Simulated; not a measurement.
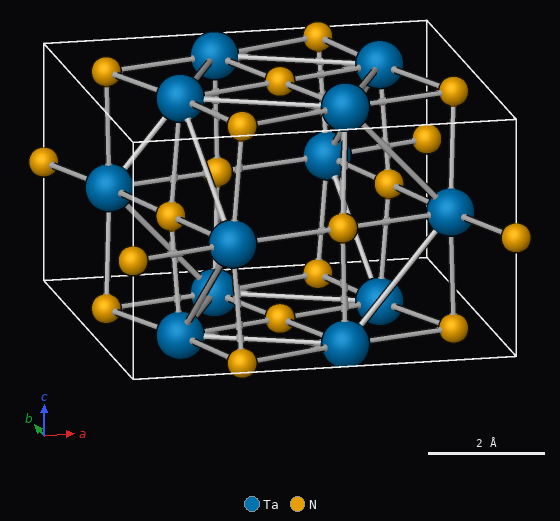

Normal modes of a crystal of Ta$_{4}$N$_{5}$, space group I4/m (No. 87), at the zone centre. A ball-and-stick model of the conventional cell (2 times the calculation's cell), seen slightly off an axis. Lengths and directions refer to the drawn axes.

Method: DFT PBEsol, scalar-relativistic, plane waves, PAW. (plane-wave cutoff 420 eV; k-point mesh 10 × 10 × 10; occupations fermi dirac; smearing width 0.15 eV; no spin polarisation)

The frequencies depend somewhat on the k-mesh and the smearing.

### List the optical modes.

The calculation's cell holds 9 atoms, so there are 24 optical modes, in 17 levels when close ones are counted together. No level is unstable.

| level | symmetry | frequency (cm⁻¹) | activity |
| --- | --- | --- | --- |
| 1 | B_g | 111 | Raman-active |
| 2 | E_u | 127 | infrared-active |
| 3 | E_g | 144 | Raman-active |
| 4 | B_u | 146 | silent |
| 5 | B_g | 166 | Raman-active |
| 6 | A_g | 174 | Raman-active |
| 7 | A_g | 209 | Raman-active |
| 8 | A_u | 385 | infrared-active |
| 9 | B_g | 431 | Raman-active |
| 10 | E_u | 443 | infrared-active |
| 11 | A_g | 486 | Raman-active |
| 12 | E_g | 566 | Raman-active |
| 13 | two close modes | 576 | not assigned |
| 14 | E_u | 579 | infrared-active |
| 15 | B_g | 594 | Raman-active |
| 16 | A_g | 640 | Raman-active |
| 17 | E_u | 701 | infrared-active |

In this calculation the crystal has no gap, so free carriers would screen its infrared response.

The modes drawn as arrows (one member of each degenerate set), 6 of the levels:

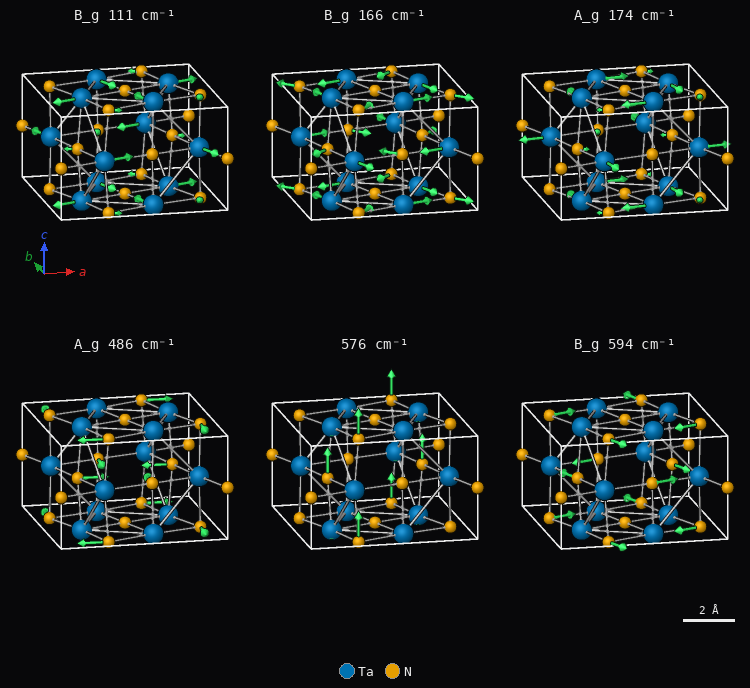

Cost: the PBEsol phonon run behind this needed 2.2 min (wall time) on 4 threads of AMD EPYC 9R45 (Zen 5), with a peak memory of 4.1 GiB. The command was `dft run input.yaml --threads 4 --pin off --max-ram 12288MiB --backend cpu --events-out ev --progress --plain --runs-dir out`. The host was shared, and the program was a development build.
